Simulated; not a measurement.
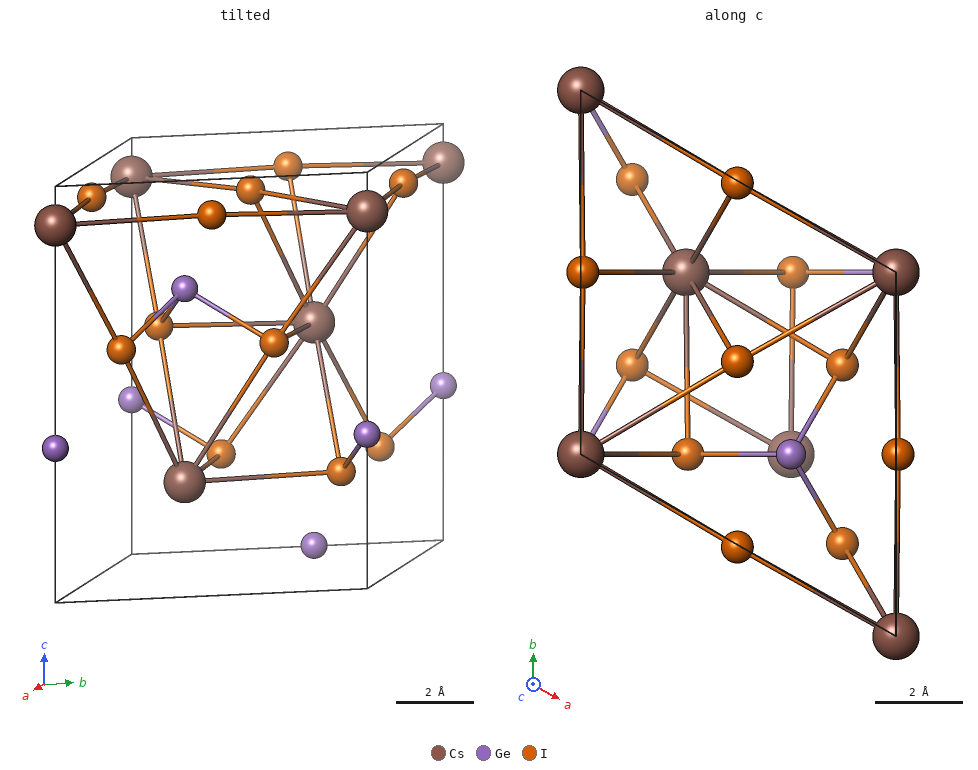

The image is a ball-and-stick drawing of a crystal, viewed slightly off an axis and along the c axis. One conventional unit cell is outlined, and atoms on its boundary appear in each equivalent place.

CsGeI3, space group R3m (No. 160), a = 8.458 Å, b = 8.458 Å, c = 10.967 Å, α = 90.00°, β = 90.00°, γ = 120.00°. Origin of the cell: a structure listed in the Materials Project. Earlier steps of the study, as a rule a relaxation of our own, may have changed the cell and positions, so they can lie some per cent off the listed ones. It was run through an electronic-structure code as a DFT input.

This one geometry was computed with an electronic-structure code (DFT, plane waves, PAW) at three levels of theory: PBE, HSE06 and r2SCAN. It was relaxed beforehand with r2SCAN.

How does the band gap change with the level of theory?

PBE: a gap of 1.08 eV, direct; r2SCAN: a gap of 1.25 eV, direct; HSE06: a gap of 1.64 eV, direct.

Collect the results in a table.

| level | cutoff (eV) | k-mesh of the run's cell | gap (eV) | pressure (GPa) |
| --- | --- | --- | --- | --- |
| PBE | 420 | 4×4×4 | 1.08 | 0.5 |
| HSE06 | 420 | 2×2×2 | 1.64 | 1.1 |
| r2SCAN | 500 | 4×4×4 | 1.25 | 0.0 |

Gaps are taken on the k-mesh, the band path or extra points of each run.

Wall time of the runs with 5 atoms in the input: PBE single point, 7.7 s; r2SCAN single point, 16 s; HSE06 single point, 94 s. They ran on 4 threads of Arm Neoverse V1. Launch command: `dft run input.yaml --threads 4 --pin off --max-ram 4608MiB --backend cpu --events-out ev --progress --plain --runs-dir out`. Each time covers all that its run computed. The hosts were shared, and the program was a development build.
